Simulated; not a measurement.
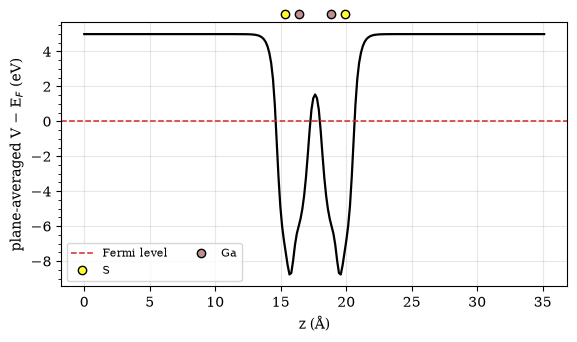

The picture shows: GaS (slab). Plane average of the electrostatic potential (local pseudopotential plus Hartree) felt by an electron across the slab. Circles mark the heights of the atoms.

All numbers below come from an electronic-structure code, DFT PBE+D3(BJ), spin-orbit coupling, plane waves, PAW.

```yaml
crystal:
  lattice:
    - [3.59073, 0.00000, 0.00000]
    - [-1.79537, 3.10967, 0.00000]
    - [0.00000, 0.00000, 35.24885]
  atoms:
    - { symbol: S, position: [0.33333, 0.66667, 0.43424] }
    - { symbol: Ga, position: [0.66667, 0.33333, 0.46524] }
    - { symbol: Ga, position: [0.66667, 0.33333, 0.53476] }
    - { symbol: S, position: [0.33333, 0.66667, 0.56576] }
```

Q: How far above the Fermi level of the calculation is the vacuum level?

A: 5.0 eV. The slab has a gap, so the Fermi level lies inside it and this isn't a work function in the metallic sense.

Q: What are the slab's thickness and the vacuum gap?

A: The outermost nuclei are 4.6 Å apart, in 4 atomic planes; the empty part of the cell is 30.6 Å wide.

Run time: the run behind this (4 atoms in its input) took 2.3 min on one thread of Intel Xeon Platinum 8488C (Sapphire Rapids), with a peak memory of 1.2 GiB. The host was shared with other jobs. The program was a development build.
